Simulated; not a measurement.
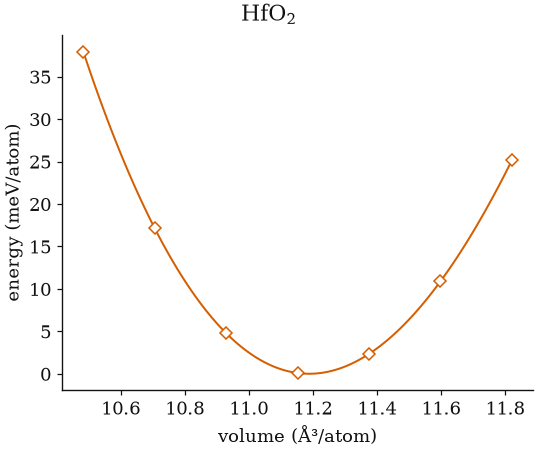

The picture above shows the energy against volume for HfO₂, space group Fm-3m (No. 225).

Structure:
```xyz
3
Lattice="0.0000 2.5575 2.5575 2.5575 0.0000 2.5575 2.5575 2.5575 0.0000" Properties=species:S:1:pos:R:3 pbc="T T T"
Hf    0.0000    0.0000    0.0000
O     3.8363    3.8363    3.8363
O     1.2788    1.2788    1.2788
```

How it was computed, with an electronic-structure code: plane-wave DFT, no spin polarisation; energies at scaled volumes of the given cell, shape and fractions fixed, counted from the fit's minimum, third-order Birch-Murnaghan fit. Level: rPW86-PBE with rVV10.

```
       setting        value
        k mesh        9×9×9
   occupations  Fermi–Dirac
smearing width      0.05 eV
    potentials   built-in PAW
   wave cutoff       420 eV
density cutoff      2100 eV
```

From this curve and the settings, what does the calculation give for the pressure at the same points?

The pressure falls from 18.29 GPa at volume 10.48 Å³/atom to −12.09 GPa at 11.82 Å³/atom, and changes sign near 11.19 Å³/atom.

```
volume (Å³/atom)  pressure (GPa)
           10.48           18.29
           10.71           11.83
           10.93            6.01
           11.15            0.76
           11.38           -3.96
           11.60           -8.23
           11.82          -12.09
```

Caveats: the functional was run on potentials made for another functional.

Cost: the run behind this (3 atoms in its input) took 11 s of wall time on 2 threads of Arm Neoverse V1. The host was shared, so the time is rough. The program was a development build.
